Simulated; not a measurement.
Start from this file.

```xyz
12
Lattice="4.4178 0.0000 0.0000 0.0000 6.2048 0.0000 0.0000 0.0000 13.2185" Properties=species:S:1:pos:R:3 pbc="T T T"
In    0.0000    0.0000    0.0000
In    0.0000    0.0000    8.7147
In    2.2089    3.1024   11.1131
Sb    0.0000    3.1024    0.0000
Te    0.0000    3.1024    8.8852
Te    2.2089    0.0000   10.9426
In    2.2089    3.1024    6.6093
In    2.2089    3.1024    2.1055
In    0.0000    0.0000    4.5038
Sb    2.2089    0.0000    6.6093
Te    2.2089    0.0000    2.2760
Te    0.0000    3.1024    4.3333
```

Question: What does this file describe?

Answer: The material is In$_{3}$SbTe$_{2}$. The symmetry is that of Immm (No. 71), on a body-centred orthorhombic lattice. Atoms per cell: 12 (6 In, 2 Sb, 4 Te). Each In atom has four Te and two Sb in an octahedral arrangement (3.11 to 3.17 Å to Te, 3.05 to 3.10 Å to Sb) around it. About every Sb there are six In in an octahedral arrangement at 3.05 to 3.10 Å. The Te atoms are each bonded to six In in an octahedral arrangement at 3.11 to 3.17 Å. The bonds build a three-dimensional framework.

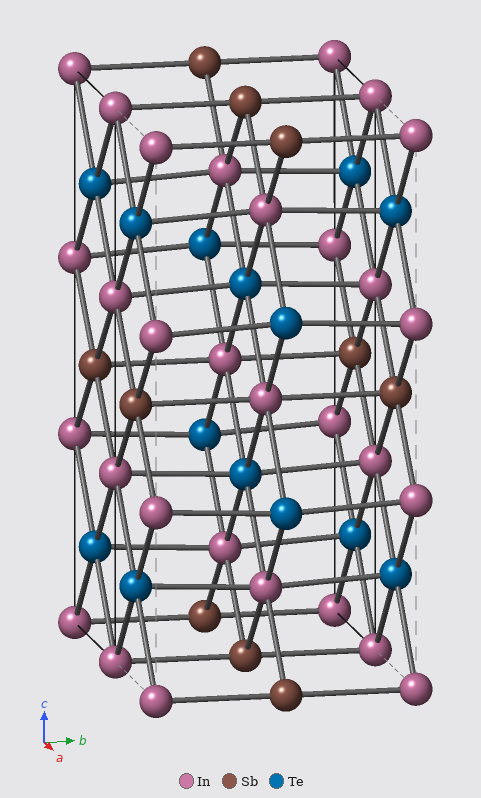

Figure: ball-and-stick view slightly off an axis. Solid lines give the conventional unit cell, repeated here 2×1×1 times. Colours: indium pink, antimony brown, tellurium blue.

The initial geometry was a structure listed in the Materials Project. Earlier steps of the study may have refined or changed the cell and positions. It was the input of a calculation with the program.

Run time: the r2SCAN single point behind this (6 atoms in its input) needed 6.8 min on one thread of Intel Xeon Platinum 8488C (Sapphire Rapids), with a peak memory of 2.3 GiB. The command was `dft run input.yaml --threads 1 --pin off --max-ram 2560MiB --backend cpu --events-out ev --progress --plain --runs-dir out`. The host was shared with other jobs. The program was a development build.
